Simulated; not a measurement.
## Electronic structure of TiCo3 in real space

Input

```
crystal:
  lattice:
    - [3.571, 0.03571, 0.0]
    - [0.03571, 3.571, 0.0]
    - [0.0, 0.0, 3.571]
  atoms:
    - { symbol: Co, position: [0.5, 0.5, 0.0], spin: 2.0 }
    - { symbol: Co, position: [0.5, 0.0, 0.5], spin: 2.0 }
    - { symbol: Co, position: [0.0, 0.5, 0.5], spin: 2.0 }
    - { symbol: Ti, position: [0.0, 0.0, 0.0], spin: 1.0 }
hamiltonian:
  xc: pbe
  pseudopotentials: { kind: paw }
magnetization:
  spin_polarized: true
kpoints:
  mp_grid: { grid: [6, 6, 6] }
scf:
  occupations: { method: fermi_dirac, width: 0.05 }
output:
  forces: true
  stress: true
  eigenvalues: true
  write_density: true
  write_potential: true
  elf: true
  volumetric_format: npy
relax:
  f_tol: 0.01
  max_steps: 40
```

Run with:

```sh
dft run input.yaml --threads 2 --pin off --max-ram 5632MiB --backend cpu --events-out ev --progress --plain --runs-dir out
```

Below, planes, directions and counts refer to the conventional cell (a = 5.00 Å, b = 5.10 Å, c = 3.57 Å, α = 90.00°, β = 90.00°, γ = 90.00°).

Space group Cmmm; computed pressure about 6 GPa in this cell; the program warned that a starting moment wasn't kept; spin-polarised.

All numbers below come from Kohn-Sham DFT of a periodic cell, PBE, built-in PAW.

In a PAW calculation such maps are meaningful between the atoms, not at the nuclei.

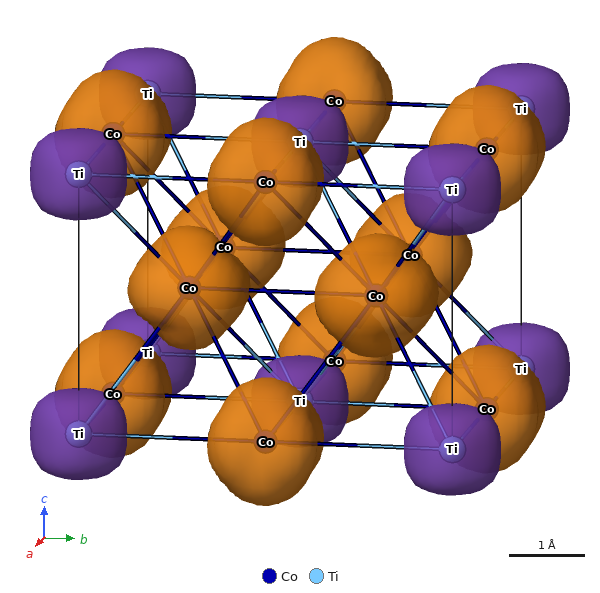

Figure 1. Isosurfaces of the spin density (up minus down) at +0.08 (orange) and −0.08 e/Å³ (purple), seen slightly off an axis. Sticks mark near contacts.

Where is the spin, and how is it ordered?

Answer. The spin density sits on Co: +1.1 μB (×6); Ti: −0.3 μB (×2) in one cell of 8 atoms: ferrimagnetic (opposed moments on unlike sites) in this solution. The cell of the calculation (4 atoms) carries 2.6 μB of net spin moment.

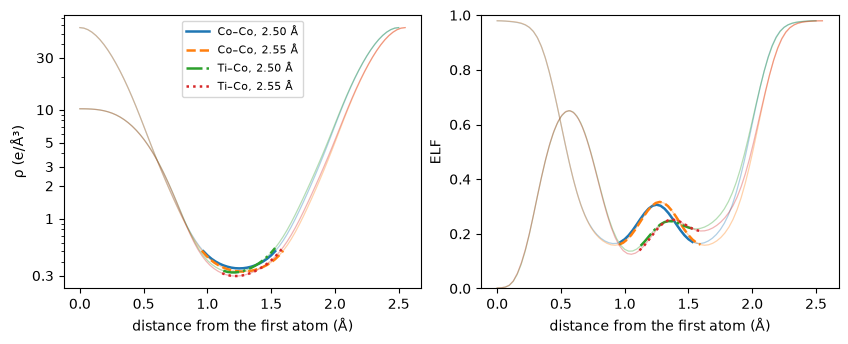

Figure 2. Valence electron density and ELF along straight lines between neighbouring atoms. Thin, pale parts lie inside the atomic spheres.

What can be read from the curves?

Answer. Co–Co (2.50 Å): ρ at the midpoint is about 0.35 e/Å³; the ELF is about 0.30 at the midpoint.
Co–Co (2.55 Å): ρ is about 0.33 e/Å³ halfway; the ELF is about 0.30 at the midpoint.
Ti–Co (2.50 Å): the density is about 0.32 e/Å³ at the midpoint; the ELF is about 0.20 at the midpoint; no shared electron pair shows on this line.
Ti–Co (2.55 Å): the density is about 0.3 e/Å³ at the midpoint; the ELF is about 0.25 at the midpoint (no shared electron pair shows on this line).

Does the calculation make it a metal, or give it a gap?

Answer. It has no gap at the Fermi level at this level of theory.

The PBE relaxation behind this (4 atoms in its input) took 12 s of wall time on 2 threads of Arm Neoverse V1, with a peak memory of 0.46 GiB. The host was shared, so the time is rough. The program was a development build.
